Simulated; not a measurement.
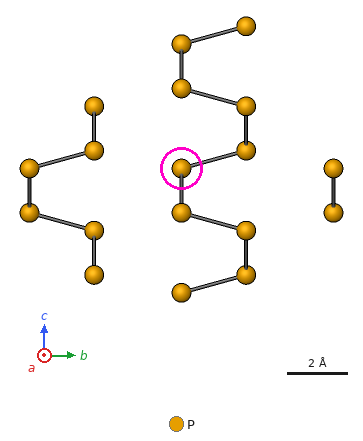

Perfect P. A ball-and-stick model of the atoms within 5.4 Å of one point, in a slice 5.0 Å thick across the line of sight, seen along the a axis.

Computed with DFT PBE+D3(BJ), scalar-relativistic, plane waves, PAW. (plane-wave cutoff 420 eV; k-point mesh 4 × 4 × 4; occupations gaussian; smearing width 0.1 eV; mesh shifted by (0.5, 0.5, 0.5); no spin polarisation) The cell is small and the k-mesh coarse, so the numbers are rough. The axes drawn are those of the host's conventional cell.

A phosphorus atom is replaced by antimony at the ringed place, in charge state 0. The supercell has 24 sites, and the atoms are relaxed at the host's cell.

Question: Predict the relaxed surroundings of the defect.

Answer: In the host the P atom has 3 P at 2.23 to 2.25 Å; the Sb atom ends with 3 P at 2.52 to 2.60 Å. Of the host's atoms, a phosphorus atom moves furthest from its site, by 0.21 Å. The Sb atom itself moves about 0.29 Å from where it was put, the exact value depending on how a shift of the host is counted. Relaxing the atoms from the host's sites lowers the energy by 1.79 eV. At a tolerance of 0.02 Å the relaxed supercell has space group Cm.

The relaxed defect, seen from the same direction:

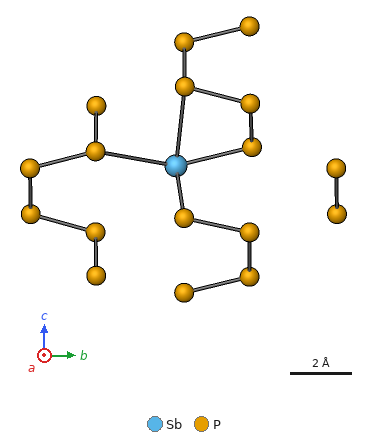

Wall times with 24 atoms in the input, where recorded: PBE+D3(BJ) single point, 4.7 s on 4 threads of AMD EPYC 9R45 (Zen 5); PBE+D3(BJ) relaxation, 1.8 min on 4 threads of Intel Xeon 6975P-C (Granite Rapids). Each time covers all that its run computed. The machines were shared with other jobs. The program was a development build.
